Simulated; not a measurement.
Input

```
crystal:
  lattice:
    - [3.0005045844, 0.0, 0.0]
    - [-1.5002522922, 2.5985131942, 0.0]
    - [0.0, 0.0, 7.4499251172]
  atoms:
    - { symbol: Ta, position: [0.0, 0.0, 0.5] }
    - { symbol: Ta, position: [0.3333333333, 0.6666666667, 0.1725859884] }
    - { symbol: Ta, position: [0.6666666667, 0.3333333333, 0.8274140116] }
    - { symbol: "N", position: [0.0, 0.0, 0.0] }
basis:
  ecutwfc: 420
kpoints:
  mp_grid: { grid: [12, 12, 6] }
hamiltonian:
  xc: pbesol
scf:
  occupations: { method: gaussian, width: 0.15 }
output:
  forces: true
  stress: true
  eigenvalues: true
  write_density: true
  write_potential: true
  elf: true
  volumetric_format: npy
```

Launched as:

```sh
dft run input.yaml --threads 2 --pin off --max-ram 5120MiB --backend cpu --events-out ev --progress --plain --runs-dir out
```

Below, planes, directions and counts refer to the conventional cell (a = 3.00 Å, b = 3.00 Å, c = 7.45 Å, α = 90.00°, β = 90.00°, γ = 120.00°).

Space group P-3m1; a cell that goes back to a database of computed crystals (as listed there, or changed since), not necessarily the ambient phase.

All numbers below come from DFT PBEsol, scalar-relativistic, plane waves, PAW.

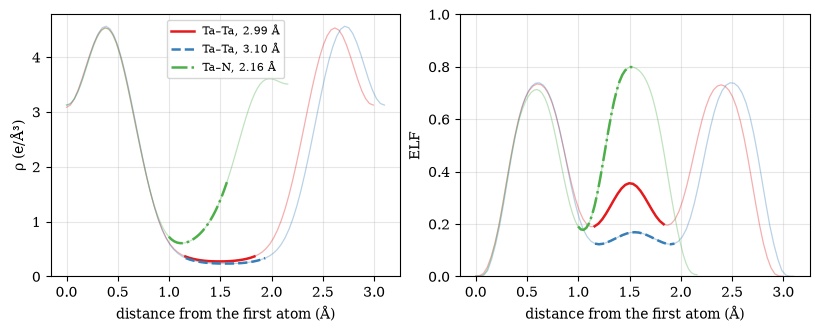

Ta$_{3}$N. Valence charge density (pseudo) and ELF along straight lines between neighbouring atoms. Thin, pale parts lie inside the atomic spheres.

In a PAW calculation such maps are meaningful between the atoms, not at the nuclei.

> What can be read from the curves?

Ta–Ta (2.99 Å): the density is about 0.28 e/Å³ at the midpoint; the ELF is about 0.35 at the midpoint.
Ta–Ta (3.10 Å): the density is about 0.24 e/Å³ at the midpoint; the ELF is about 0.15 at the midpoint; no localised pair shows between them.
Ta–N (2.16 Å): ρ at the midpoint is about 0.62 e/Å³; the ELF peaks at about 0.80 in the valence shell of N, 0.6 Å from its nucleus, and drops to about 0.20 between the two atoms (no shared electron pair shows on this line).

Run time: the PBEsol single point behind this (4 atoms in its input) needed 2.6 s (wall time) on 2 threads of Intel Xeon 6975P-C (Granite Rapids), with a peak memory of 0.47 GiB. The host was shared with other jobs. The program was a development build.
